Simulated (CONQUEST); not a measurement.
**Density-of-states run of Be**

- system: Be (Im-3m, 2 atoms in the cell)
- method: Kohn-Sham DFT of a periodic cell, PBE, PseudoDojo NC PBE, no spin polarisation (CONQUEST 1.3)

The structure derives from a Materials Project entry.

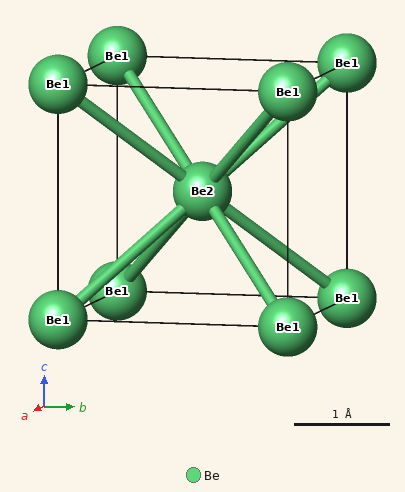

*The input geometry (ball-and-stick view of the cell of the calculation, seen slightly off an axis; atoms are numbered from 1 in the order of the input).*

Near neighbours in the crystal (not all of them lie inside the picture): Be has 8 Be at 2.17 Å.

## The input
```
IO.Title Be
IO.Coordinates coords.dat
IO.FractionalAtomicCoords F
IO.Iprint 2
IO.Iprint_init 1
General.NumberOfSpecies 1
General.PseudopotentialType hamann
AtomMove.TypeOfRun static
AtomMove.FullStress T
Grid.GridCutoff 120
DM.SolutionMethod diagon
Diag.MPMesh T
Diag.GammaCentred T
Diag.MPMeshX 5
Diag.MPMeshY 5
Diag.MPMeshZ 5
Diag.kT 0.00367493
minE.SCTolerance 1e-6
Diag.SmearingType 1
Diag.MPOrder 1
SC.MaxIters 100
IO.AtomChargeOutput T
SC.LinearMixingFactor 0.1
IO.writeDOS T
IO.write_proj_DOS T
%block ChemicalSpeciesLabel
1 9.010 Be
%endblock
```

Run as:
```bash
Conquest, then PostProcessCQ with the Process lines added to Conquest_input
```

## The program's output
```
Simulation cell dimensions:     4.7361 a0 x     4.7361 a0 x     4.7361 a0

      Atomic coordinates (a0)
         Atom         X         Y         Z  Species
            1    0.0000    0.0000    0.0000        1
            2    2.3681    2.3681    2.3681        1

         Monkhorst-Pack mesh:   5 x   5 x   5 gamma-centred
        This calculation includes non-local pseudopotentials,
         with a maximum core radius of      8.12093677

    Job title: Be
    Job to be run: static calculation

    Ground state search:
      Support functions represented with PAO basis
      1:1 PAO to SF mapping
      Non-spin-polarised electrons
      Solving for the K matrix using diagonalisation
      Using order  1 Methfessel-Paxton smearing

    Integration grid size:     24 x   24 x   24

    Integration grid spacing:  0.197 a0 x 0.197 a0 x 0.197 a0

    Number of species:  1
    --------------------------------------------------------
    |   #  mass (au)  Charge (e)  SF Rad (a0)  NSF  Label  |
    --------------------------------------------------------
    |   1      9.010       4.000        8.486    6  Be     |
    --------------------------------------------------------
          SCF tolerance:                 0.00000100
          SCF iterations:               100

    The functional used will be GGA PBE96

           radial cut-off to be used is taken to be max PAO cut-off radius for this species:    8.120937

           greatest ang. mom. for making density from PAOs:  1
    Minimum blocs/proc is      216. Maximum blocs/proc is      216
    set_atom_dens: In set_atomic_density, electrons :       8.000000000000
 matrix_size & matrix_size_padH =           12          12

    Screened ion int: energy:     -11.434375820908 Ha

    new_SC_potl: Starting.  Tolerance:  0.10000E-05

    PulayMixSC: Starting Pulay mixing, A_up =  0.100 A_dn =  0.100
    PulayMixSC: Spin non-polarised calculation.
          Proc:     0 findFermi_fixspin: Warning! Diag.NElecLess >= total number of electrons for spin channel  1 setting it equal to number of electrons, but this is slow and you may want to change it to something smaller.
          Harris-Foulkes Energy            :       -27.878902062852610 Ha
          GroundState Energy (kT --> 0)    :       -27.878912538106732 Ha
          Free Energy (E-TS)               :       -27.878917775733790 Ha
          DFT Total Energy                 :       -27.878031452883572 Ha
          Total number of electrons        :         8.000000000000032
    PulayMixSC: Pulay iteration     1 residual:              0.60333E-02
          Proc:     0 findFermi_fixspin: Warning! Diag.NElecLess >= total number of electrons for spin channel  1 setting it equal to number of electrons, but this is slow and you may want to change it to something smaller.
          Harris-Foulkes Energy            :       -27.878736965810528 Ha
          GroundState Energy (kT --> 0)    :       -27.878747442359835 Ha
          Free Energy (E-TS)               :       -27.878752680634488 Ha
          DFT Total Energy                 :       -27.878040288628185 Ha
          Total number of electrons        :         8.000000715117096
    PulayMixSC: Pulay iteration     2 residual:              0.54049E-02
          Proc:     0 findFermi_fixspin: Warning! Diag.NElecLess >= total number of electrons for spin channel  1 setting it equal to number of electrons, but this is slow and you may want to change it to something smaller.
          Harris-Foulkes Energy            :       -27.878074955254711 Ha
          GroundState Energy (kT --> 0)    :       -27.878085433879363 Ha
          Free Energy (E-TS)               :       -27.878090673191693 Ha
          DFT Total Energy                 :       -27.878075036763992 Ha
          Total number of electrons        :         8.000007722840973
    PulayMixSC: Pulay iteration     3 residual:              0.35232E-04
          Proc:     0 findFermi_fixspin: Warning! Diag.NElecLess >= total number of electrons for spin channel  1 setting it equal to number of electrons, but this is slow and you may want to change it to something smaller.
          Harris-Foulkes Energy            :       -27.878075428929918 Ha
          GroundState Energy (kT --> 0)    :       -27.878085909636720 Ha
          Free Energy (E-TS)               :       -27.878091149990123 Ha
          DFT Total Energy                 :       -27.878075411518491 Ha
          Total number of electrons        :         8.000009399105156
    PulayMixSC: Pulay iteration     4 residual:              0.21169E-04
          Proc:     0 findFermi_fixspin: Warning! Diag.NElecLess >= total number of electrons for spin channel  1 setting it equal to number of electrons, but this is slow and you may want to change it to something smaller.
          Harris-Foulkes Energy            :       -27.878075173468648 Ha
          GroundState Energy (kT --> 0)    :       -27.878085652843463 Ha
          Free Energy (E-TS)               :       -27.878090892530874 Ha
          DFT Total Energy                 :       -27.878075173445890 Ha
          Total number of electrons        :         8.000009823311508
    PulayMixSC: Pulay iteration     5 residual:              0.35954E-06
    PulayMixSC: Reached SCF tolerance of  0.35954E-06 after      5 iterations
      | Number of electrons      =         8.000010
      |* band energy as 2Tr[K.H] =       -17.997983551703307 Ha
      |  screened ion-ion energy =       -11.434375820908077 Ha
      |  Ha correction           =         0.137475362135992 Ha
      |  XC correction           =         1.416808990611264 Ha
      | GS Energy with kT -> 0   =       -27.878085652843463 Ha
      | Free Energy as E-TS      =       -27.878090892530874 Ha
      |* Harris-Foulkes energy   =       -27.878075173468648 Ha
      |* DFT total energy        =       -27.878075173445890 Ha
      |  estimated accuracy      =        -0.000000000022759 Ha
          Proc:     0 findFermi_fixspin: Warning! Diag.NElecLess >= total number of electrons for spin channel  1 setting it equal to number of electrons, but this is slow and you may want to change it to something smaller.
    get_E_and_F: Change in energy during last step of electronic optimisation:  0.25546E-06

    BIBLIOGRAPHY: Please consider citing the following references in the conquest.bib file

    CONQUEST:         Bowler2002pt, Miyazaki2004, Nakata2020
    Basis:            Bowler2019
    DM:               Bowler:2006xr
    Pseudopotentials: Hamann2013, Bowler2019
    XC functional:    Perdew1996
```

## File coords.dat
```
    4.7361107987     0.0000000000     0.0000000000
    0.0000000000     4.7361107987     0.0000000000
    0.0000000000     0.0000000000     4.7361107987
2
  0.0000000000   0.0000000000   0.0000000000 1 T T T
  2.3680553994   2.3680553994   2.3680553994 1 T T T
```

## File PostProcessCQ.log
```
CONQUEST charge density conversion and STM image simulation

D. R. Bowler (UCL) and A. Nakata (NIMS)

  Creating projected density of states (pDOS); also generating DOS

  Calculating density of states (DOS)
    Reading k-points from eigenvalues file, not setting from input file
    Fermi level:     -0.28425 Ha   (=    -7.735 eV)
  Reading bands between   -0.100E+13Ha and    0.100E+13Ha
  Bands     1 to    12 were written out by CONQUEST
  DOS lower limit set by user:     -0.73430 Ha
  DOS upper limit set by user:      0.06570 Ha
  Sigma set by user:     0.003000 Ha
  Dividing DOS into   501 bins of width     0.001648 Ha
 iDOS_low is    2.0000000000000013
  DOS between      -0.746 Ha and Ef integrates to        4.000 electrons
  DOS between      -0.746 Ha and       0.078 Ha integrates to        9.489 electrons

  Calculating projected density of states (DOS)
    Resolving in l
    Producing pDOS for all atoms in cell
  Opening block file: hilbert_make_blk.dat
  Original run on        1 processors
  Results of integrating pDOS between      -0.746 and       0.078 Ha (electrons per atom).
       Atom       Total        l=0        l=1        l=2
          1       2.000      0.076      1.924
          2       2.000      0.076      1.924
  Integrated pDOS:       4.000 electrons
```

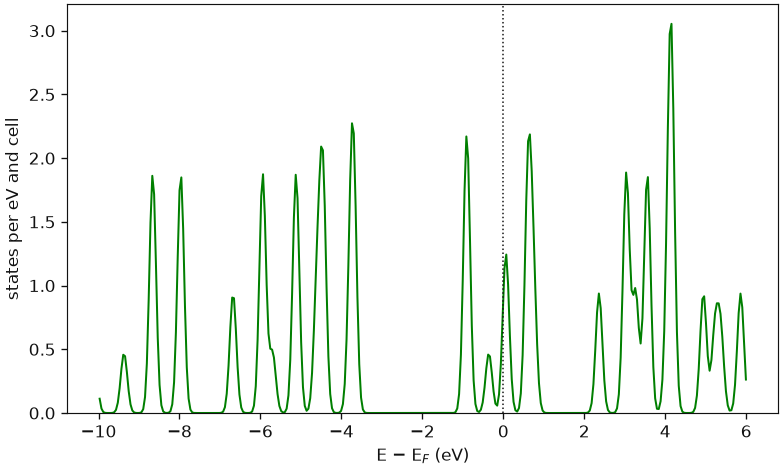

*Density of states from the levels on the mesh of the run, whose fine structure reflects that mesh, with energies from the Fermi level of the run.*

At the top of the window the curve may fall because the computed bands end.

## Key numbers

```json
{"quantity": "outcome", "value": "converged"}
{"quantity": "space group (tolerance 0.01 Å)", "value": "Im-3m (229)"}
{"quantity": "electrons treated", "value": "8"}
{"quantity": "free energy", "value": "−758.6015 eV"}
{"quantity": "Fermi energy of the self-consistent step", "value": "−7.735 eV"}
{"quantity": "gap on the k-point mesh", "value": "none (metallic)"}
{"quantity": "hardware", "value": "1 thread of Intel Xeon (Sapphire Rapids), 16 GiB of memory available, shared host"}
{"quantity": "wall time", "value": "6.3 s"}
{"quantity": "peak memory", "value": "0.16 GiB"}
```

## Notes

Settings noted for this run: SC.LinearMixingFactor set to 0.1. The settings depart from the standard set-up of this series, which can bear on the numbers.
